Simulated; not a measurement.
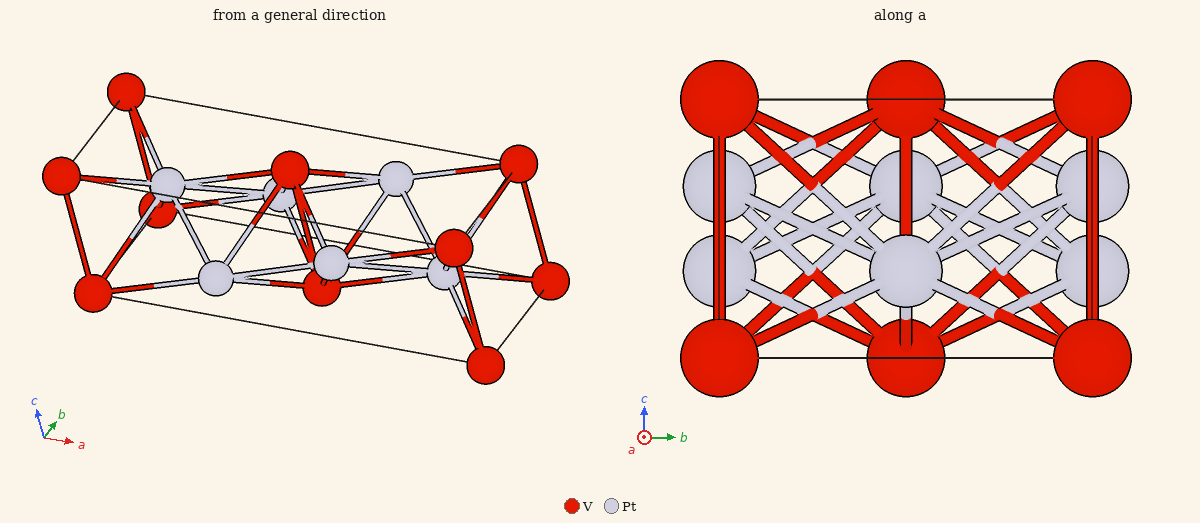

This ball-and-stick model is shown from a general direction and along the a axis. The box is the conventional unit cell; atoms on or close to its faces, edges and corners are drawn wherever they repeat.

### Formula?

VPt2. The cell holds 2 V, 4 Pt, counting shared atoms by their share.

### Identify the Bravais lattice.

Base-centred monoclinic.

### State the space group and its number.

C2/m (No. 12), with V on 2a and Pt on 4i.

### Describe the connectivity.

The bonds build a three-dimensional framework.

Provenance: a structure based on an entry of the Crystallography Open Database. Later steps of the study changed the cell or its atoms. The atoms were relaxed in a fixed cell with the program, DFT PBE, scalar-relativistic, plane waves, PAW.

The PBE relaxation behind this (6 atoms in its input) took 69 s of wall time on one thread (processor not recorded). The program was a development build.
